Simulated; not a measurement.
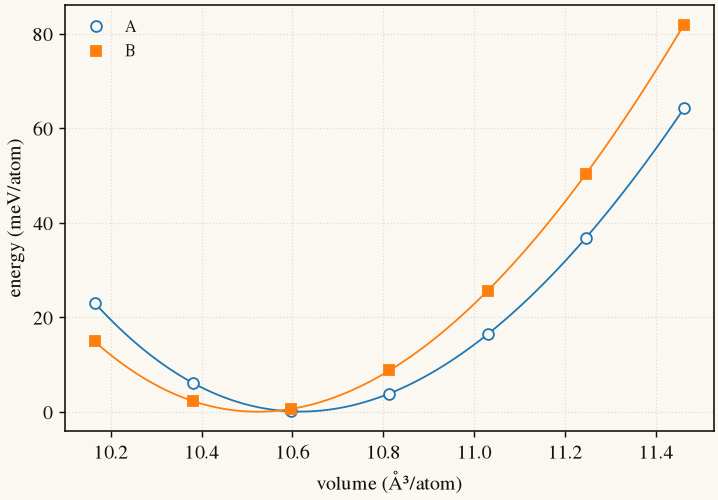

The figure compares two calculations of the energy against volume, each curve from its own zero. The first is for TaN, space group Fm-3m (No. 225).

The cell holds 2 atoms.

Method: plane-wave DFT, no spin polarisation; energies at scaled volumes of the given cell, shape and fractions fixed, counted from the fit's minimum, third-order Birch-Murnaghan fit. Level: r2SCAN.

```
       setting        value
        k mesh     10×10×10
   occupations  Fermi–Dirac
smearing width      0.05 eV
    potentials   built-in PAW
   wave cutoff       500 eV
density cutoff      2000 eV
```

In the second, the level changes from r2SCAN to PBE0. The second calculation uses wave cutoff 420.0 eV and k mesh 6×6×6.

### Which of A and B is the second calculation, and what did the change do?

B. The equilibrium volume falls from 10.62 to 10.52 Å³/atom (−0.9 %) and the bulk modulus rises from 352 to 366 GPa (+4.0 %).

V0 and the bulk modulus come from third-order Birch–Murnaghan fits.

Time and hardware: 16 timed runs behind this (inputs of 2 atoms) took 1.9 to 77 s of wall time each (median 10 s), on 1 to 2 threads of Arm Neoverse V1 or Intel Xeon at 2.3 GHz. The hosts were shared, and the program was a development build.
